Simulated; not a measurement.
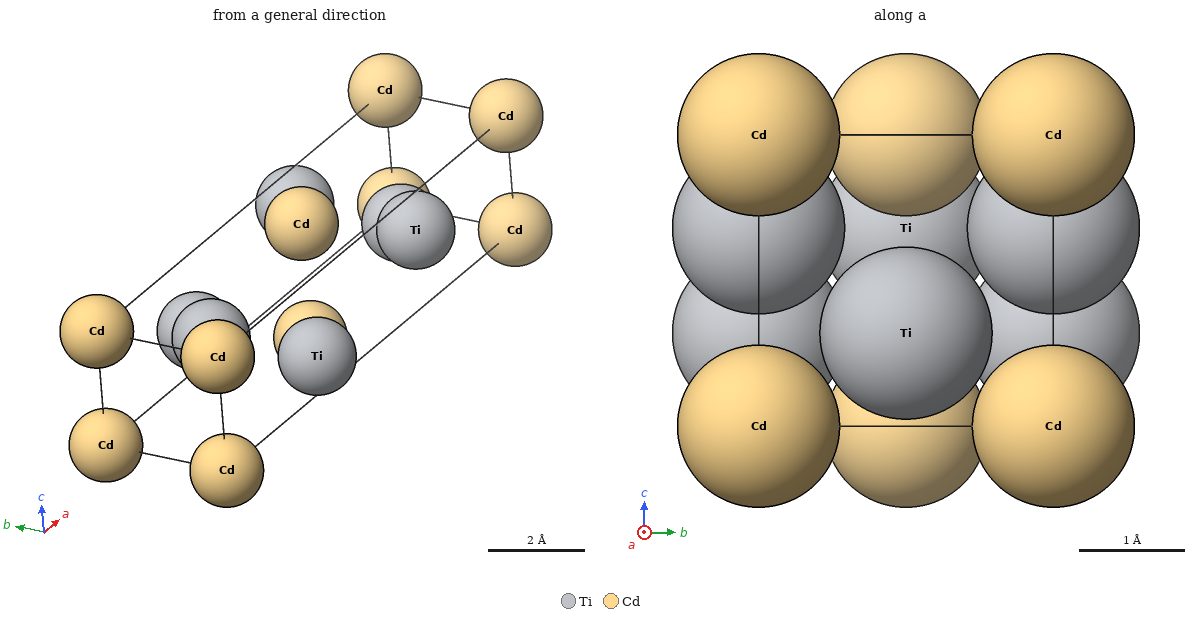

Crystal structure, spheres-only style, seen from a general direction and along the a axis. Thin lines show the conventional unit cell, with boundary atoms drawn in all their periodic places.

Question: Find the formula by counting the atoms in the cell.

Answer: Ti$_{2}$Cd. The cell holds 4 Ti, 2 Cd, counting shared atoms by their share.

Question: What are the crystal system and the lattice centring?

Answer: Base-centred monoclinic.

Question: Space group?

Answer: C2/m (No. 12), with Ti on 4i and Cd on 2a.

Provenance: a structure based on an entry of the Crystallography Open Database. Later steps of the study changed the cell or its atoms. It was set up as input for a calculation with the program.

Cost: the PBEsol relaxation behind this (6 atoms in its input) was stopped at its time limit after 2.2 min of wall time on one thread (processor not recorded). The program was a development build.
